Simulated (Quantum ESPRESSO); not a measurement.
**Single-point calculation, with input and output: MoTe2 (part 2 of 2)**

MoTe2 (P6₃/mmc, 6 atoms in the cell); Kohn-Sham DFT of a periodic cell, PBEsol, GBRV 1.5 PBEsol, no spin polarisation (Quantum ESPRESSO 7.5); cutoff 612.26 eV, 9×9×2 k-mesh, fermi-dirac of 0.05 eV. The structure derives from an entry of the Crystallography Open Database. The volume is scaled by 0.98.

Geometry of the input (Å; fractional positions):
```
3.4946  0.0000  0.0000
-1.7473  3.0264  0.0000
0.0000  0.0000  13.8798
Te 0.6667  0.3333  0.3790
Te 0.3333  0.6667  0.8790
Te 0.6667  0.3333  0.1210
Te 0.3333  0.6667  0.6210
Mo 0.6667  0.3333  0.7500
Mo 0.3333  0.6667  0.2500
```

### Log, continued
```
   -50.5114 -50.5113 -24.7148 -24.7147 -24.5885 -24.5884 -24.5754 -24.5754
    -2.8023  -2.4731  -1.9580  -1.4491   4.3747   5.6958   6.9264   7.9487
     7.9810   8.4933   8.5168   8.5664   8.9271   8.9765   9.1296   9.1786
    10.0948  10.1607  12.6898  12.7069  12.7252  12.8272  13.0356  13.3142
    13.3797  13.5549  16.6536  17.1213

          k = 0.0000 0.1283-0.1259 (  5012 PWs)   bands (ev):

   -50.5114 -50.5114 -24.7148 -24.7148 -24.5884 -24.5884 -24.5754 -24.5754
    -2.6773  -2.6773  -1.6672  -1.6672   4.8714   4.8714   7.8749   7.8749
     8.0185   8.0185   8.5045   8.5045   8.9523   8.9523   9.1183   9.1183
    10.1165  10.1165  12.6790  12.6790  12.8195  12.8195  13.1346  13.1346
    13.5076  13.5076  17.0166  17.0166

          k = 0.0000 0.2566 0.0000 (  5036 PWs)   bands (ev):

   -50.5081 -50.5081 -24.7055 -24.7055 -24.6314 -24.6314 -24.5854 -24.5854
    -2.2925  -1.9756  -1.5829  -1.1281   4.8851   6.1041   6.6223   6.9371
     7.1115   7.5129   8.4200   8.4916   8.6792   8.8728   8.9311   9.1704
     9.4629   9.6157  11.5780  12.1207  12.1986  12.3137  12.6685  12.8775
    13.4664  13.9004  16.5630  17.0620

          k = 0.0000 0.2566-0.1259 (  5044 PWs)   bands (ev):

   -50.5081 -50.5081 -24.7055 -24.7055 -24.6314 -24.6314 -24.5854 -24.5854
    -2.1754  -2.1754  -1.3161  -1.3161   5.3132   5.3132   6.9464   6.9464
     7.3860   7.3860   8.4532   8.4532   8.8653   8.8653   8.9046   8.9046
     9.5029   9.5029  11.8437  11.8437  12.4608  12.4608  12.5630  12.5630
    13.7132  13.7132  16.6510  16.6510

          k = 0.0000 0.3849 0.0000 (  5046 PWs)   bands (ev):

   -50.5044 -50.5044 -24.6950 -24.6950 -24.6798 -24.6797 -24.5968 -24.5968
    -1.5588  -1.2828  -1.0492  -0.6978   5.1573   5.5705   5.9623   6.0424
     6.2817   6.8788   7.9513   8.0401   8.2106   8.8825   8.9282   9.1407
     9.3264   9.4677  11.3481  11.7796  11.9744  12.0347  12.4283  13.5231
    13.6962  14.1173  15.2265  16.1060

          k = 0.0000 0.3849-0.1259 (  5044 PWs)   bands (ev):

   -50.5044 -50.5044 -24.6950 -24.6950 -24.6797 -24.6797 -24.5968 -24.5968
    -1.4609  -1.4609  -0.8340  -0.8340   5.3552   5.3552   5.9192   5.9192
     6.6735   6.6735   7.9935   7.9935   8.4579   8.4579   9.1033   9.1033
     9.3995   9.3995  11.6268  11.6268  11.8888  11.8888  13.0454  13.0454
    13.8307  13.8307  15.3918  15.3918

          k = 0.0000 0.5132 0.0000 (  5044 PWs)   bands (ev):

   -50.5020 -50.5020 -24.7110 -24.7110 -24.6881 -24.6880 -24.6042 -24.6042
    -0.8933  -0.7134  -0.5743  -0.3816   4.3893   4.6854   5.2849   5.4132
     6.1660   6.9386   7.6856   7.7830   8.1790   8.5022   9.0368   9.2669
     9.6097   9.8744  11.5783  11.6326  11.6760  12.0433  12.7858  13.5174
    13.9394  14.1966  14.2959  14.6029

          k = 0.0000 0.5132-0.1259 (  5048 PWs)   bands (ev):

   -50.5020 -50.5020 -24.7110 -24.7110 -24.6881 -24.6881 -24.6042 -24.6042
    -0.8282  -0.8282  -0.4531  -0.4531   4.5303   4.5303   5.3033   5.3033
     6.6088   6.6088   7.7320   7.7320   8.2856   8.2856   9.1913   9.1913
     9.7418   9.7418  11.6188  11.6188  11.8358  11.8358  13.3152  13.3152
    13.8512  13.8512  14.3925  14.3925

          k = 0.1111 0.1925 0.0000 (  5025 PWs)   bands (ev):

   -50.5091 -50.5091 -24.7083 -24.7083 -24.6170 -24.6169 -24.5839 -24.5839
    -2.4571  -2.1352  -1.7037  -1.2301   4.7326   6.0111   6.7679   7.3283
     7.3513   7.9693   8.2554   8.3957   8.6970   8.7139   9.1580   9.2271
     9.6893  10.0026  11.7867  12.0968  12.3297  12.3856  12.4995  12.6767
    13.4842  13.8243  17.0422  17.9318

          k = 0.1111 0.1925-0.1259 (  5006 PWs)   bands (ev):

   -50.5091 -50.5091 -24.7083 -24.7083 -24.6169 -24.6169 -24.5839 -24.5839
    -2.3371  -2.3371  -1.4283  -1.4283   5.1899   5.1899   7.2940   7.2940
     7.6633   7.6633   8.2983   8.2983   8.7096   8.7096   9.1695   9.1695
     9.7841   9.7841  11.9642  11.9642  12.4243  12.4243  12.5360  12.5360
    13.6465  13.6465  17.4994  17.4994

          k = 0.1111 0.3208 0.0000 (  5045 PWs)   bands (ev):

   -50.5056 -50.5056 -24.6984 -24.6984 -24.6591 -24.6591 -24.5981 -24.5981
    -1.8290  -1.5328  -1.2432  -0.8469   5.2305   6.0294   6.3926   6.4407
     6.8435   6.8667   7.4677   7.8469   8.5737   8.6296   8.9408   9.3350
     9.3884   9.5175  11.1032  11.7857  11.9564  11.9648  12.2248  12.7994
    13.4145  14.2204  16.3417  17.0305

          k = 0.1111 0.3208-0.1259 (  5058 PWs)   bands (ev):

   -50.5056 -50.5056 -24.6984 -24.6984 -24.6591 -24.6591 -24.5980 -24.5980
    -1.7225  -1.7225  -1.0045  -1.0045   5.5536   5.5536   6.3792   6.3792
     6.9751   6.9751   7.6934   7.6934   8.6067   8.6067   9.0235   9.0235
     9.4824   9.4824  11.4241  11.4241  11.9784  11.9784  12.5567  12.5567
    13.7537  13.7537  16.5699  16.5699

          k = 0.1111 0.4491 0.0000 (  5067 PWs)   bands (ev):

   -50.5026 -50.5026 -24.6957 -24.6957 -24.6897 -24.6897 -24.6107 -24.6107
    -1.0959  -0.8711  -0.7138  -0.4511   4.8760   5.1408   5.6446   5.7529
     6.2043   6.9790   7.2735   7.5865   8.3181   8.4893   8.5198   8.7539
     9.6104   9.7506  11.2113  11.7698  11.8426  12.0510  12.2912  13.1807
    13.2503  14.4947  14.6453  15.6747

          k = 0.1111 0.4491-0.1259 (  5058 PWs)   bands (ev):

   -50.5026 -50.5026 -24.6957 -24.6957 -24.6897 -24.6897 -24.6107 -24.6107
    -1.0171  -1.0171  -0.5490  -0.5490   5.0093   5.0093   5.6337   5.6337
     6.6035   6.6035   7.5141   7.5141   8.3574   8.3574   8.6293   8.6293
     9.6803   9.6803  11.4964  11.4964  11.8426  11.8426  12.8508  12.8508
    13.7013  13.7013  15.2443  15.2443

          k = 0.1111 0.5774 0.0000 (  5053 PWs)   bands (ev):

   -50.5014 -50.5014 -24.7100 -24.7100 -24.6863 -24.6862 -24.6157 -24.6157
    -0.7014  -0.5669  -0.4293  -0.2948   4.4039   4.6835   5.2495   5.2917
     6.2739   6.9544   7.3704   7.4474   8.2444   8.3607   8.5589   8.6139
     9.6617   9.9472  11.5381  11.6814  11.7789  12.1645  12.5145  13.0389
    13.4550  14.2485  14.4080  14.5318

          k = 0.1111 0.5774-0.1259 (  5076 PWs)   bands (ev):

   -50.5014 -50.5014 -24.7100 -24.7100 -24.6863 -24.6863 -24.6157 -24.6157
    -0.6500  -0.6500  -0.3462  -0.3462   4.5379   4.5379   5.2453   5.2453
     6.6097   6.6097   7.4807   7.4807   8.2810   8.2810   8.5426   8.5426
     9.8143   9.8143  11.6040  11.6040  11.9647  11.9647  12.9288  12.9288
    13.5105  13.5105  14.6934  14.6934

          k = 0.2222 0.3849 0.0000 (  5053 PWs)   bands (ev):

   -50.5028 -50.5028 -24.6903 -24.6903 -24.6828 -24.6827 -24.6202 -24.6202
    -1.1800  -0.9392  -0.7694  -0.4788   5.2527   5.4802   5.9477   6.1272
     6.4987   6.7088   6.9747   7.3762   7.6610   7.7842   8.7962   8.9158
     9.5744   9.7187  10.9903  11.7203  11.8410  11.8739  12.0798  12.6534
    13.2765  14.6079  15.4322  16.1747

          k = 0.2222 0.3849-0.1259 (  5074 PWs)   bands (ev):

   -50.5028 -50.5028 -24.6903 -24.6903 -24.6828 -24.6828 -24.6202 -24.6202
    -1.0960  -1.0960  -0.5880  -0.5880   5.3819   5.3819   5.9913   5.9913
     6.5240   6.5240   7.3715   7.3715   7.6902   7.6902   8.7663   8.7663
     9.6432   9.6432  11.3318  11.3318  11.8731  11.8731  12.3606  12.3606
    13.8764  13.8764  16.0193  16.0193

          k = 0.2222 0.5132 0.0000 (  5079 PWs)   bands (ev):

   -50.5010 -50.5009 -24.6943 -24.6942 -24.6851 -24.6851 -24.6385 -24.6384
    -0.6181  -0.4889  -0.3586  -0.2196   4.9329   5.1160   5.3480   5.4906
     6.4716   6.7816   6.8231   7.1275   7.1433   7.4795   8.3519   8.6207
     9.7252   9.9704  11.3331  11.5863  11.5963  12.0639  12.4269  12.6340
    13.5434  14.6228  14.6361  15.2555

          k = 0.2222 0.5132-0.1259 (  5068 PWs)   bands (ev):

   -50.5009 -50.5009 -24.6942 -24.6942 -24.6851 -24.6851 -24.6385 -24.6385
    -0.5694  -0.5694  -0.2732  -0.2732   5.0277   5.0277   5.4118   5.4118
     6.5213   6.5213   6.9655   6.9655   7.5324   7.5324   8.3540   8.3540
     9.8412   9.8412  11.4794  11.4794  11.9485  11.9485  12.3675  12.3675
    13.8960  13.8960  15.2736  15.2736

          k = 0.3333 0.5774 0.0000 (  5043 PWs)   bands (ev):

   -50.5003 -50.5003 -24.6832 -24.6832 -24.6811 -24.6811 -24.6620 -24.6620
    -0.3709  -0.3709  -0.1604  -0.1604   5.1893   5.4153   5.4153   5.4360
     5.8702   6.2110   6.7735   6.7735   7.0588   7.0588   8.3913   8.3913
     9.9202  10.1801  11.2441  11.2441  11.2904  12.4214  12.5899  12.5899
    14.2242  14.2242  14.3447  15.4638

          k = 0.3333 0.5774-0.1259 (  5052 PWs)   bands (ev):

   -50.5003 -50.5003 -24.6832 -24.6832 -24.6811 -24.6811 -24.6620 -24.6620
    -0.3708  -0.3708  -0.1605  -0.1605   5.2861   5.2861   5.4428   5.4428
     6.0664   6.0664   6.5151   6.5151   7.4392   7.4392   8.2195   8.2195
    10.0209  10.0209  11.2507  11.2507  11.8022  11.8022  12.6813  12.6813
    13.9384  13.9384  15.2084  15.2084

     the Fermi energy is    10.6162 ev

!    total energy              =    -384.52846121 Ry
     estimated scf accuracy    <          1.7E-11 Ry
     smearing contrib. (-TS)   =      -0.00000345 Ry
     internal energy E=F+TS    =    -384.52845776 Ry

     The total energy is F=E-TS. E is the sum of the following terms:
     one-electron contribution =    -186.58494210 Ry
     hartree contribution      =     114.67615914 Ry
     xc contribution           =     -96.20194086 Ry
     ewald contribution        =    -216.41773393 Ry

     convergence has been achieved in  13 iterations

     Computing stress (Cartesian axis) and pressure

          total   stress  (Ry/bohr**3)                   (kbar)     P=       19.43
   0.00010495  -0.00000000   0.00000000           15.44       -0.00        0.00
  -0.00000000   0.00010495   0.00000000           -0.00       15.44        0.00
   0.00000000   0.00000000   0.00018643            0.00        0.00       27.43

=------------------------------------------------------------------------------=
   JOB DONE.
=------------------------------------------------------------------------------=
```

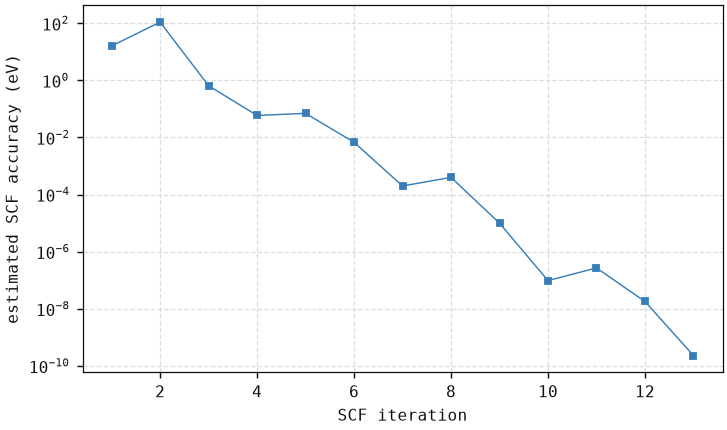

**Figure 1.** Convergence of the self-consistent field: estimated SCF accuracy against the iteration. The field takes 13 iterations in all.

Run time: the PBEsol single point behind this (6 atoms in its input) took 69 s (wall time) on 2 MPI ranks of Arm Neoverse V1. Launch command: `OMP_NUM_THREADS=1 mpirun -n 2 pw.x -nk 2 -in pw.in > pw.out`. The host was shared with other jobs, which can slow a run.
